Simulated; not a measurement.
**Single-point calculation, with input and output: CaGe**

- system: CaGe (4 atoms in the cell)
- method: DFT PBEsol, scalar-relativistic, plane waves, PAW, no spin polarisation

The structure was made by swapping elements on the sites of another compound; it need not be a known phase. It belongs to a series of runs on one base structure; here: Sn replaced by Ge, lengths x 0.964, a random strain and shift of atoms within the space group. Figures and captions count atoms from 1; the log counts them from 0 in places.

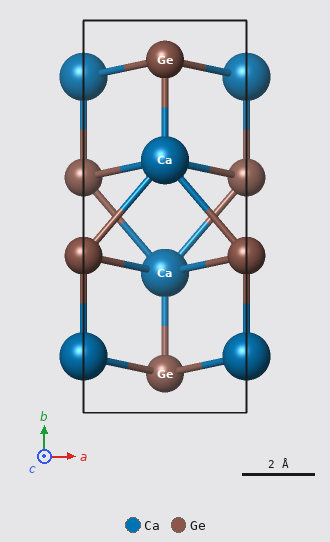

Figure 1. The structure (ball-and-stick view of the cell 2 times as large as that of the calculation, set on its symmetry axes, along the c axis).

## The input
```yaml
crystal:
  lattice:
    - [2.2913447241, -5.514369887, 0.0]
    - [2.2913447241, 5.514369887, 0.0]
    - [0.0, 0.0, 4.1175282933]
  atoms:
    - { symbol: Ca, position: [0.1435958101, 0.8564041899, 0.25] }
    - { symbol: Ca, position: [0.8564041899, 0.1435958101, 0.75] }
    - { symbol: Ge, position: [0.4003527764, 0.5996472236, 0.25] }
    - { symbol: Ge, position: [0.5996472236, 0.4003527764, 0.75] }
basis:
  ecutwfc: 420
kpoints:
  mp_grid: { grid: [4, 4, 4] }
hamiltonian:
  xc: pbesol
scf:
  occupations: { method: gaussian, width: 0.1 }
output:
  forces: true
  stress: true
  eigenvalues: true
```

Run on 1 thread of an x86-64 CPU, shared host.

Command:
```bash
dft run input.yaml --threads 1 --pin off --max-ram 1331MiB --backend cpu --events-out ev --progress --plain --runs-dir out
```

## Output
```
Engine: dft, x86_64-unknown-linux-gnu
Pseudopotentials: kind: paw
Pseudopotential: Ca, paw, valence charge 10, recommended cutoff 420 eV (normal), Ca.paw
Pseudopotential: Ge, paw, valence charge 14, recommended cutoff 420 eV (normal), Ge.paw
Functional definition: PBEsol
  exchange = pbesol_x
  correlation = pbesol_c
Crystal: 4 atoms, lattice volume = 104.053 Å³
Basis set: ecut = 420 eV, 2017 PW (Γ), exchange–correlation on 80×80×60 points (8 copies of the dense FFT grid, shifted against one another)
Bands: 29, of which v1, the nominal top of the filled ones, is band 24 counted from 1 (23 counted from 0)
Symmetry: 8 space group operations
Space group: Cmcm (ITA 63), of the structure as read, at distance tolerance 4.7e-5 Å
k-points: 21 of 64
Non-local potential: Ca, projectors of the file, l = 0: 3, l = 1: 2, l = 2: 2
Non-local potential: Ge, projectors of the file, l = 0: 2, l = 1: 2, l = 2: 3, l = 3: 1
PAW form: soft (Blöchl's): semilocal exchange-correlation on the pseudo side does not see the compensation charge
PAW frozen core: Ca, regenerated for the run's functional, and the local potential with it (the file was generated under x = pbe(κ = 0.804, μ = 0.2195149727645171), c = pbe(β = 0.06672455060314922))
PAW frozen core: Ge, regenerated for the run's functional, and the local potential with it (the file was generated under x = pbe(κ = 0.804, μ = 0.2195149727645171), c = pbe(β = 0.06672455060314922))
PAW one-centre angular grid: Ca, 110 points (default); XC on 64 Gauss nodes
PAW one-centre angular grid: Ge, 590 points (default); XC on 64 Gauss nodes
Initial density: superposition of atomic densities (neutral atoms: chi_scale 0, normalization atom), corrected by the library's trained network
Initial wavefunctions: pseudopotential atomic-orbital guess
Functional: x = pbesol(κ = 0.804, μ = 0.12345679012345678), c = pbesol(β = 0.046)
SCF iter   1: F=—  HF=-12096.428327 eV  |F-HF|=—  |Δ(HF+E_count)|=         —  Δρ=2.67e-3  dr2=6.29e-3  ethr=1.77e-3  ⟨swp⟩=8.6  Hψ=2975  notcnv=0
preconditioner: auto → Kerker (q_TF=auto, 2.398 Å⁻¹)  [metal: Δε(μ)=0.097 eV  Ē_g=19.938 eV  σ=0.100 eV  W_gap=0.44  n_scr=26 (ndim 8)  ℏωp=24.1 eV  f_vac=0.000  D(μ)=2.05/eV (n_scr^D=8)]
SCF iter   2: F=—  HF=-12096.426999 eV  |F-HF|=—  |Δ(HF+E_count)|=   1.33e-3  Δρ=1.34e-3  dr2=1.70e-3  ethr=1.31e-5  ⟨swp⟩=2.1  Hψ=1225  notcnv=0
SCF iter   3: F=—  HF=-12096.426717 eV  |F-HF|=—  |Δ(HF+E_count)|=   2.82e-4  Δρ=5.16e-4  dr2=2.94e-4  ethr=3.55e-6  ⟨swp⟩=2.7  Hψ=1112  notcnv=0
SCF iter   4: F=—  HF=-12096.426675 eV  |F-HF|=—  |Δ(HF+E_count)|=   4.17e-5  Δρ=1.36e-4  dr2=2.13e-5  ethr=6.13e-7  ⟨swp⟩=2.0  Hψ=1061  notcnv=0
SCF iter   5: F=—  HF=-12096.426668 eV  |F-HF|=—  |Δ(HF+E_count)|=   7.02e-6  Δρ=3.68e-5  dr2=1.63e-6  ethr=4.44e-8  ⟨swp⟩=2.7  Hψ=1014  notcnv=0
SCF iter   6: F=—  HF=-12096.426668 eV  |F-HF|=—  |Δ(HF+E_count)|=   2.97e-8  Δρ=8.90e-6  dr2=1.02e-7  ethr=3.40e-9  ⟨swp⟩=2.5  Hψ=1096  notcnv=0
SCF iter   7: F=-12096.426668 eV  HF=-12096.426668 eV  |F-HF|=2.75e-9  |Δ(HF+E_count)|=   5.04e-9  Δρ=2.24e-6  dr2=8.45e-9  ethr=2.08e-10  ⟨swp⟩=6.8  Hψ=2286  notcnv=0
SCF 1 converged in 7 iterations: F = -12096.426668 eV  dr2 = 8.45e-9
  greatest PAW one-centre occupation: 0.998 electrons in one spin orbital (limit 2), on the Ge atom at site 3 (counted from 0), in its partial waves of l = 2
```

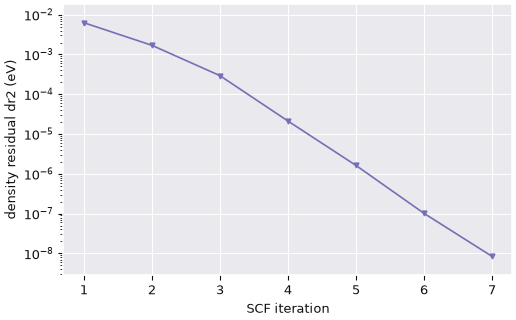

Figure 2. Convergence of the self-consistent field: density residual dr2 against the SCF iteration. The residual falls at every step.

```
SCF converged after 7 iterations
Free energy (F): -12096.426668 eV
Harris-Foulkes:  -12096.426668 eV  (|F-HF|=2.75e-9)
Internal energy: -12096.416486 eV  (E = F + TS)
E sigma→0 (E₀):  -12096.421577 eV
Entropy (-TS):   -0.010182 eV (-2.545 meV/atom)
Fermi energy:    7.649844 eV
--- Per-component energies (eV) ---
  E_band       = -581.882806
  E_kinetic    = 776.741427
  E_local      = -6413.022609  (includes V_loc(G=0)·N_el)
  E_nonlocal   = 965.708465
  E_hartree    = 2653.959420
  E_xc         = -420.556052
  E_vxc        = -468.648089  (∫ρ·V_xc dr)
  E_paw        = -5628.600162  (= ΣΔE_a)
  E_vpaw       = -750.580230  (= ΣTr[D̂ρ^β])
  E_aug_tail   = 0.000619  (compensation charges beyond the density's cutoff)
  E_ewald      = -4032.721056
  E_core_change = 2.073461  (= ΣΔE_core)
  E_smearing   = -0.010182  (= −TS)
  E_closure    = 0.000000  (closes the sum)
  Σ components = -12096.426668   (vs F -12096.426668, Δ=0.00e0)
--- Forces (eV/Å), atoms counted from 1 ---
  atom   1  Ca     0.00000000     0.84968951     0.00000000
  atom   2  Ca     0.00000000    -0.84968951     0.00000000
  atom   3  Ge     0.00000000    -2.10007496     0.00000000
  atom   4  Ge     0.00000000     2.10007496     0.00000000
  max |Σ_I F_I| component: 0.00e0 eV/Å
--- Stress (GPa, compression-positive) ---
       -2.500510       0.000000       0.000000
        0.000000      -3.331663       0.000000
        0.000000       0.000000      -2.572465
  P = ⅓ Tr σ = -2.8015 GPa (-28.015 kbar)
--- Band table (eV; the first three rows and the last of 21) ---
  k-point 0: bands = ["-33.0725", "-33.0527", "-16.4227", "-16.4151", "-16.3921", "-16.3580", "-16.3402", "-16.3377", "-16.3291", "-16.3260", "-16.3219", "-16.2992", "-14.2957", "-14.1881", "-14.1706", "-14.1599", "-14.1496", "-14.0948", "-1.8021", "0.9311", "5.2925", "6.7614", "7.4432", "8.1130", "8.2687", "9.0798", "10.2557", "10.2690", "10.5779"]
  k-point 1: bands = ["-33.0683", "-33.0543", "-16.4169", "-16.4088", "-16.3949", "-16.3702", "-16.3438", "-16.3423", "-16.3269", "-16.3258", "-16.3158", "-16.3012", "-14.2755", "-14.1916", "-14.1755", "-14.1715", "-14.1482", "-14.1307", "-1.3213", "0.8381", "5.5243", "5.6957", "6.7445", "7.5510", "7.7505", "8.8313", "9.6659", "10.0449", "11.2924"]
  k-point 2: bands = ["-33.0600", "-33.0600", "-16.4040", "-16.4040", "-16.3923", "-16.3923", "-16.3467", "-16.3467", "-16.3257", "-16.3257", "-16.3070", "-16.3070", "-14.2313", "-14.2313", "-14.1773", "-14.1773", "-14.1549", "-14.1549", "-0.1086", "-0.1086", "5.4477", "5.4477", "6.9193", "6.9193", "7.1700", "7.1700", "10.6961", "10.6961", "12.0136"]
  k-point 20: bands = ["-33.0600", "-33.0600", "-16.4061", "-16.4061", "-16.3916", "-16.3916", "-16.3437", "-16.3437", "-16.3281", "-16.3281", "-16.3067", "-16.3067", "-14.2796", "-14.2796", "-14.1560", "-14.1560", "-14.1289", "-14.1289", "0.1051", "0.1051", "4.2342", "4.2342", "7.1340", "7.1340", "8.5170", "8.5170", "10.7524", "10.7524", "11.0044"]
```

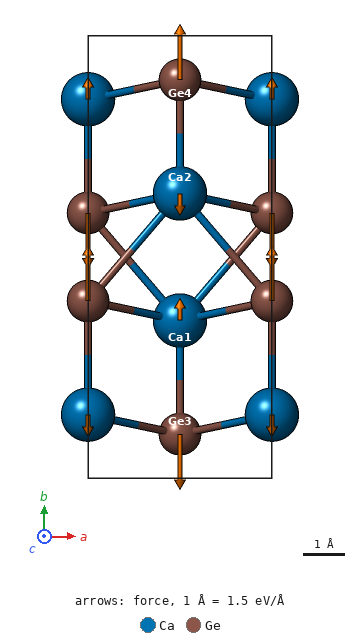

Figure 3. Forces on the atoms as orange arrows (ball-and-stick view of the cell 2 times as large as that of the calculation, set on its symmetry axes, along the c axis; atoms are numbered from 1 in the order of the input). The largest act on Ge3, Ge4 (2.10 eV/Å); Ca1, Ca2 (0.85 eV/Å). The geometry is not a stationary point of this energy.

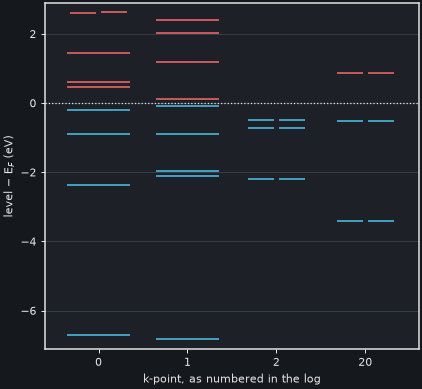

Figure 4. Kohn–Sham levels near the Fermi level (dotted) at the few k-points that the log prints; levels within 0.02 eV of each other stand side by side. The system is metallic on the full mesh.

## Results in brief

- outcome: converged
- space group (tolerance 0.01 Å): Cmcm (63)
- electrons treated: 48
- free energy: −12096.4267 eV
- Fermi energy: 7.650 eV
- gap on the k-point mesh: none (metallic)
- pressure: −2.80 GPa
- largest force (length of the vector): 2.100 eV/Å
- wall time: 8 s
- peak memory: 0.39 GiB
